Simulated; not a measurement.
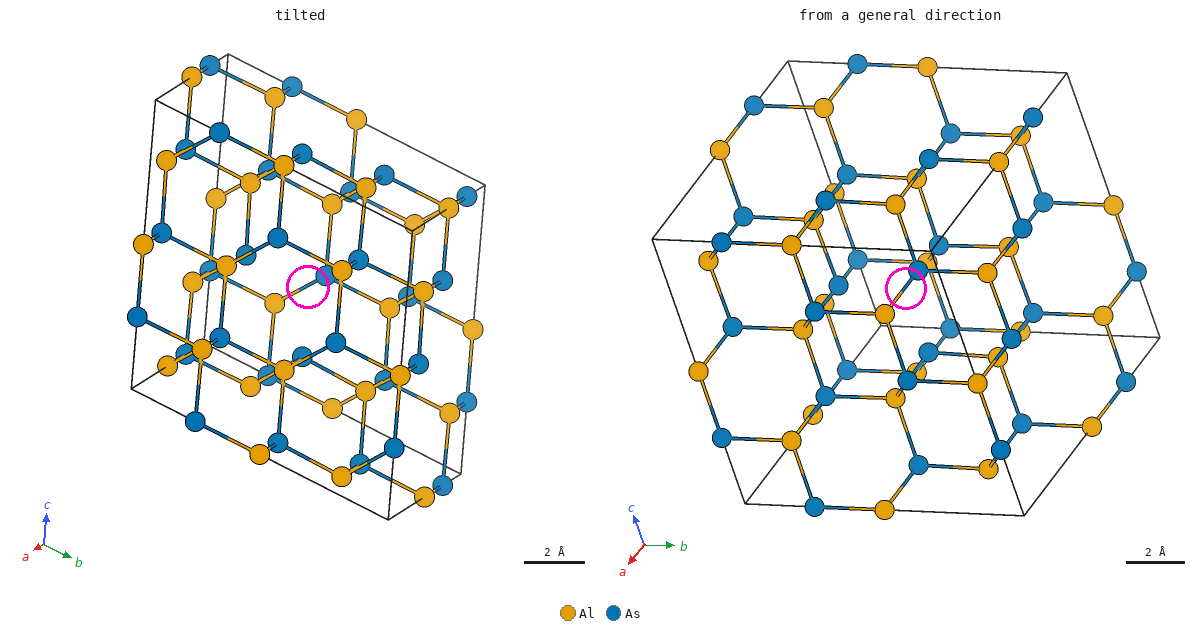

Ball-and-stick model, viewed slightly off an axis and from a general direction. The supercell is drawn as a box. The host is AlAs, in a cell of 32 sites, and the cell is neutral. A ring marks the defect's site.

### What defect is present?

An aluminium vacancy. Around the empty site lie four As at about 2.4 Å.

Method used: unnamed code, DFT PBE, scalar-relativistic, plane waves, PAW. It ran with plane waves up to 420 eV, k-points on a 3×3×3 grid, Gaussian smearing of 0.01 eV, collinear spins.

### Is there a net spin in the supercell?

Yes, a net moment of 1.9 μB per cell in this solution.

The atoms were relaxed in the host's cell with DFT PBE, scalar-relativistic, plane waves, PAW.

Time and hardware: the PBE relaxation behind this took 3.2 min of wall time on 4 threads of Intel Xeon at 2.5 GHz (Skylake/Cascade Lake). Shared machine; development build.
